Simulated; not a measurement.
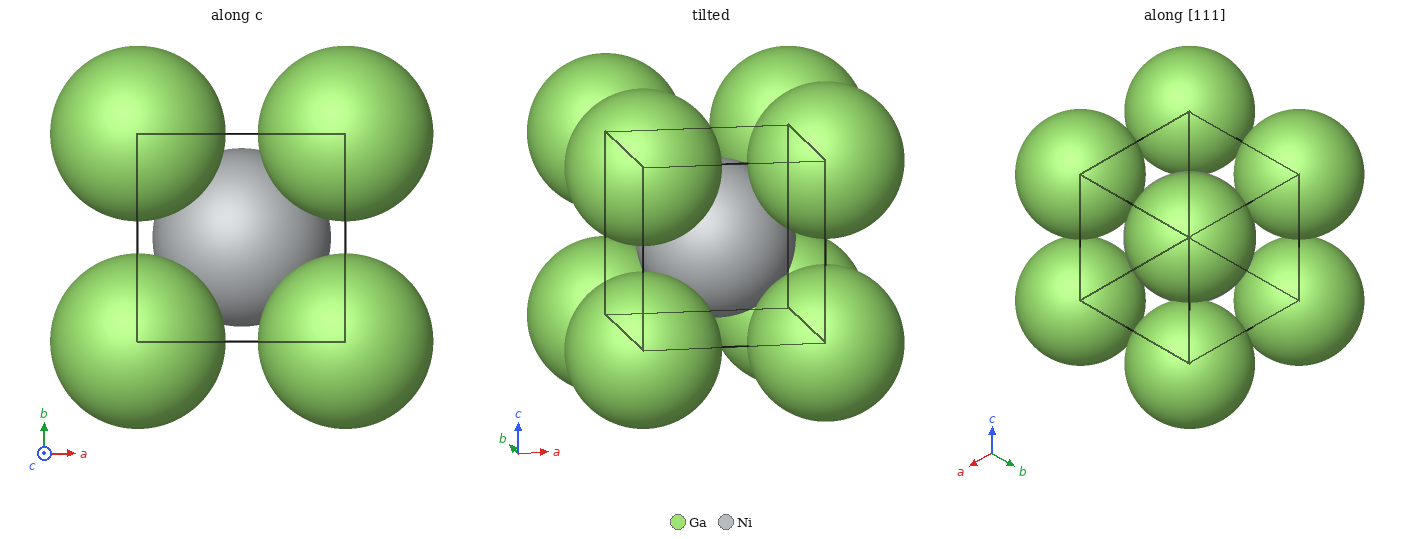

Shown here is a space-filling view of the crystal, taken along the c axis, slightly off an axis and along [111]. One conventional unit cell is framed, with atoms on its boundary repeated.

Cell dimensions are a = 2.89 Å, b = 2.89 Å, c = 2.89 Å, α = 90.00°, β = 90.00°, γ = 90.00°.

Question: What is the formula unit?

Answer: GaNi. The cell holds 1 Ga, 1 Ni, counting shared atoms by their share.

Question: Which space group does it belong to?

Answer: Pm-3m (No. 221), with Ga on 1a and Ni on 1b.

Question: What is the name of this structure type?

Answer: Caesium chloride (CsCl, B2) type.

Starting structure: a structure as deposited in the Crystallography Open Database. Earlier steps of the study, as a rule a relaxation of our own, may have changed the cell and positions, so they can lie some per cent off the listed ones. It was the input of a calculation with the program.

At this level of theory the run's own cell isn't at rest (compressed, at 6 GPa), so its distances can differ from those at equilibrium, the more so the softer the solid.

A run of the PBE single point behind this (2 atoms in its input) took 3.6 s of wall time on one thread of Intel Xeon Platinum 8375C (Ice Lake), with a peak memory of 0.35 GiB. The host was shared with other jobs. The program was a development build.
